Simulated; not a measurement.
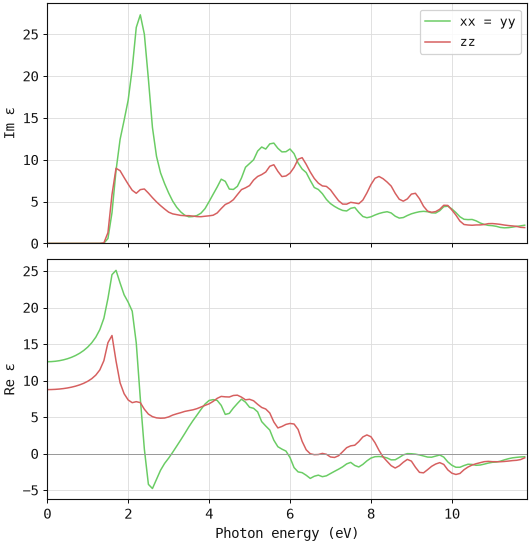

Imaginary and real parts of the dielectric function from interband transitions, 12×12×8 mesh, 0.1 eV broadening.

System: ZrS$_{2}$, space group P-3m1, 3 atoms in the cell.

Space group P-3m1 (No. 164). a = 3.627 Å, b = 3.627 Å, c = 5.887 Å, α = 90.00°, β = 90.00°, γ = 120.00°
```tsv
atom	site	symmetry	x	y	z
Zr	1a	-3m.	0.0000	0.0000	0.0000
S	2d	3m.	0.3333	0.6667	0.2468
```

Level of theory: DFT PBEsol, scalar-relativistic, plane waves, PAW, no spin polarisation, 12×12×6 k mesh, 420 eV cutoff, Gaussian smearing of 0.01 eV.

**Where does absorption set in?**

The smallest direct gap is 1.54 eV; Im ε reaches a twentieth of its peak at about 1.6 eV.

**Does it absorb visible light at this level?**

It absorbs visible light at this level: direct transitions start below the visible range, in the infrared (semilocal gaps are too small, so the true onset lies higher).

**Where are the main peaks of Im ε?**

The most prominent peaks of Im ε (xx = yy) lie at 2.3 eV (27) and 5.6 eV (12). For zz they lie at 1.7 eV (9), 5.6 eV (9.4), 6.3 eV (10) and 8.2 eV (8).

Independent particles: no excitons or local fields. Re ε holds only the bands summed; completed, the static electronic values are 12.72 and 8.93.

Cost: the PBEsol single point behind this (3 atoms in its input) took 40 s (wall time) on one thread of AMD EPYC 9R45 (Zen 5), with a peak memory of 0.99 GiB. The command was `dft run input.yaml --threads 1 --pin off --max-ram 3072MiB --backend cpu --events-out ev --progress --plain --runs-dir out`. The host was shared, and the program was a development build.
